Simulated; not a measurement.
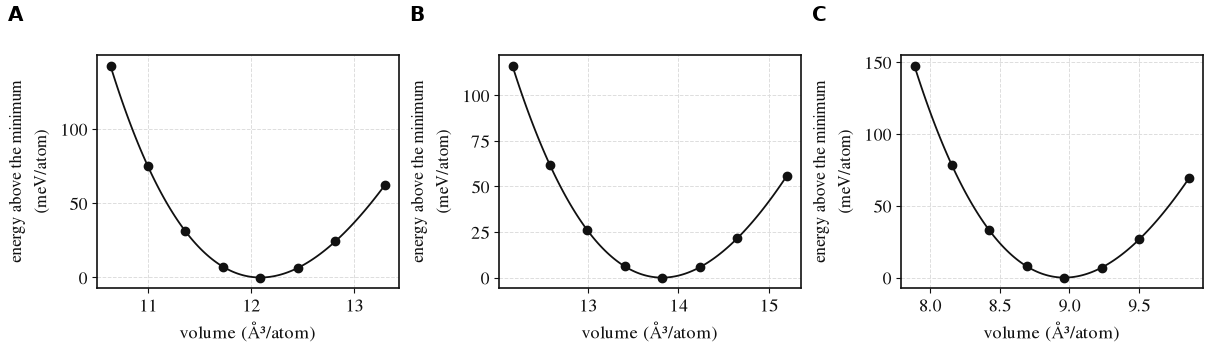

Each panel shows the energy above the minimum against volume for one of these solids: B₂Ru, Pmmn (No. 59); SnO₂, P4_2/mnm (No. 136); Ti₃O, P6_3/mcm (No. 193).

Computed with an electronic-structure code: third-order Birch-Murnaghan fit to density functional energies at scaled volumes of the given relaxed cell, shape and atoms relaxed at each volume (as far as symmetry leaves them free); energies count from the fitted minimum; plane waves with PAW datasets, Γ-centred k mesh. Level: r2SCAN, no spin polarisation.

### Which panel belongs to which solid?

A is SnO₂ (energy above the minimum from −0.1 meV/atom to 142.3 meV/atom, V0 12.09 Å³/atom, B0 201 GPa); B is Ti₃O (energy above the minimum from 0.0 meV/atom to 116.1 meV/atom, V0 13.82 Å³/atom, B0 152 GPa); C is B₂Ru (energy above the minimum from 0.0 meV/atom to 147.2 meV/atom, V0 8.965 Å³/atom, B0 292 GPa).

For Ti₃O, limits of the calculation: no spin polarisation, a magnetic state may lie lower.

Time and hardware: 24 of the runs behind this (inputs of 6 to 8 atoms) needed 20 s to 4.5 min of wall time each (median 63 s), on 2 threads of various AMD EPYC, Arm Neoverse and Intel Xeon processors. The hosts were shared, so the times are rough. The program was a development build.
